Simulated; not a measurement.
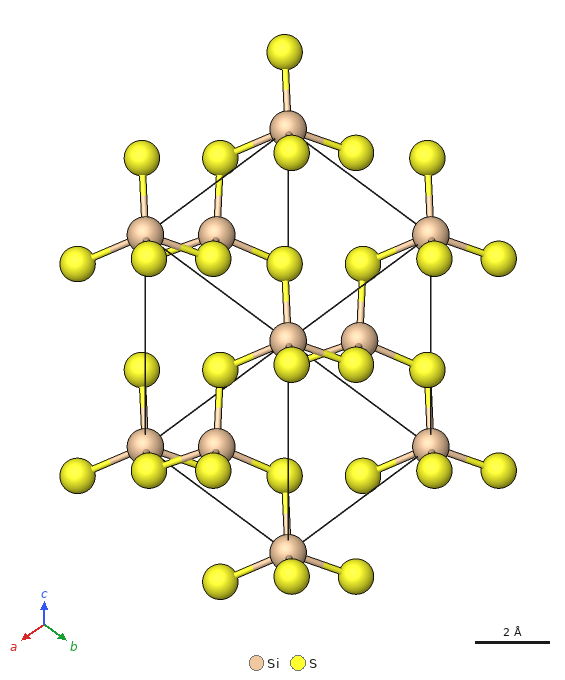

An orthographic ball-and-stick view of the structure, along [111]. The parallelepiped is the conventional unit cell. A few atoms beyond the faces are included.

The lattice constants are a = 5.471 Å, b = 5.471 Å, c = 8.566 Å, α = 90.00°, β = 90.00°, γ = 90.00°.

The composition is SiS2.

### What are the crystal system and the lattice centring?

Body-centred tetragonal.

### What is the coordination of S?

Each S has two Si in a bent arrangement at about 2.1 Å.

### What is the coordination of Si?

Each Si has four S in a distorted tetrahedral arrangement at about 2.1 Å.

### In how many dimensions do the bonds extend?

The bonds build a three-dimensional framework.

The initial geometry was a structure as deposited in the Crystallography Open Database. Later steps of the study changed the cell or its atoms. The atoms were relaxed in a fixed cell with DFT r2SCAN, scalar-relativistic, plane waves, PAW.

Timing: the r2SCAN relaxation behind this (12 atoms in its input) took 92 s (wall time) on one thread of virtual AMD Turin (Zen 5), with a peak memory of 0.98 GiB. The host was shared, and the program was a development build.
